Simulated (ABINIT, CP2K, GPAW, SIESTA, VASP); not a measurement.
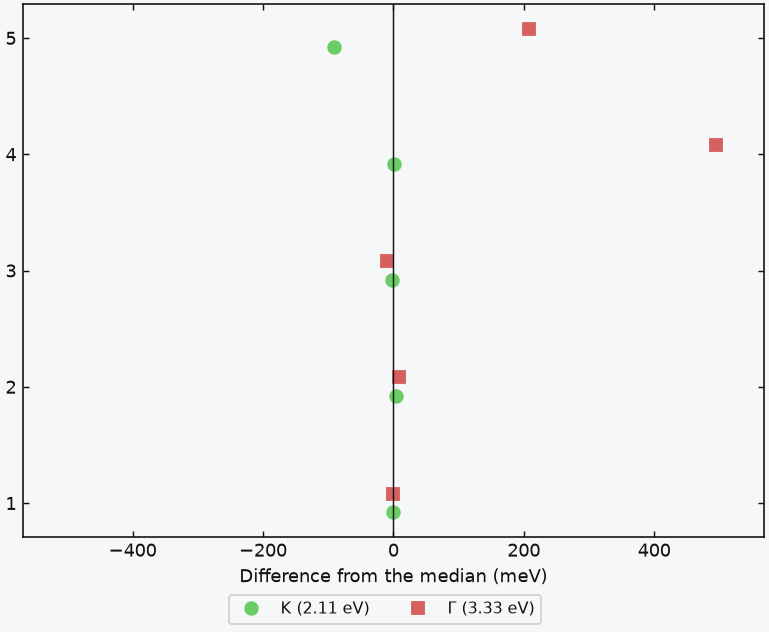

Lowest conduction level at each named k point, counted from the valence-band top at Γ, for MgAl2C2, space group P-3m1 (No. 164), 5 atoms in the cell; a = 3.377 Å, c = 5.817 Å (hexagonal axes). Five programs ran PBE (no spin polarisation, no spin-orbit coupling) on the same cell and 9×9×5 k mesh. The plot shows each result less the median of the plane-wave runs, which the legend gives. The smallest gap over all k points computed is less than these values: 1.64 eV in VASP, from the valence top at Γ to the conduction bottom at a point off the named ones.

Q: The programs are ABINIT, CP2K, GPAW, SIESTA and VASP. Which number lies farthest out, and which program is it likely to be?

A: Number 4, off by +494 meV at Γ; it is CP2K (local basis). The numbers: 1 VASP; 2 GPAW; 3 ABINIT; 4 CP2K; 5 SIESTA.

The plane-wave programs (VASP, ABINIT and GPAW) agree within 20 meV at these points; their potentials differ as well, also in the shells treated as valence. CP2K departs by up to +494 meV (at Γ) and SIESTA departs by up to +207 meV (at Γ).

```csv
program,kind,valence electrons,K (eV),Γ (eV)
VASP,plane waves,16,2.112,3.334
GPAW,plane waves,24,2.116,3.343
ABINIT,plane waves,24,2.109,3.323
CP2K,local basis,24,2.112,3.828
SIESTA,local basis,24,2.020,3.541
```

Settings. VASP PAW PBE potentials, release 64 (Al, Mg, C), 520 eV cutoff, Fermi-Dirac smearing of 0.05 eV (VASP). GPAW PAW data sets (gpaw-data 1.2.1), 800 eV cutoff, Fermi-Dirac smearing of 0.05 eV (GPAW 26.7.0). JTH PAW PBE v2.0, 517 eV cutoff, Fermi-Dirac smearing of 0.05 eV (ABINIT 10.8.3 (patched build)). POTENTIAL_UZH Al GTH-PBE-q3, Mg GTH-PBE-q10, C GTH-PBE-q4; TZVP-MOLOPT-PBE-GTH basis, Fermi-Dirac smearing of 0.05 eV (CP2K). PseudoDojo 0.4 standard (PBE files), Fermi-Dirac smearing of 0.05 eV (SIESTA 5.4.2).

LDA, GGA and most meta-GGA functionals understate gaps. CP2K and SIESTA: the basis of atomic orbitals isn't converged, which shifts gaps and empty levels.

Wall time with 5 atoms in the input: PBE single point in GPAW, 57 s on one thread. The hosts were shared with other jobs, which can slow a run.
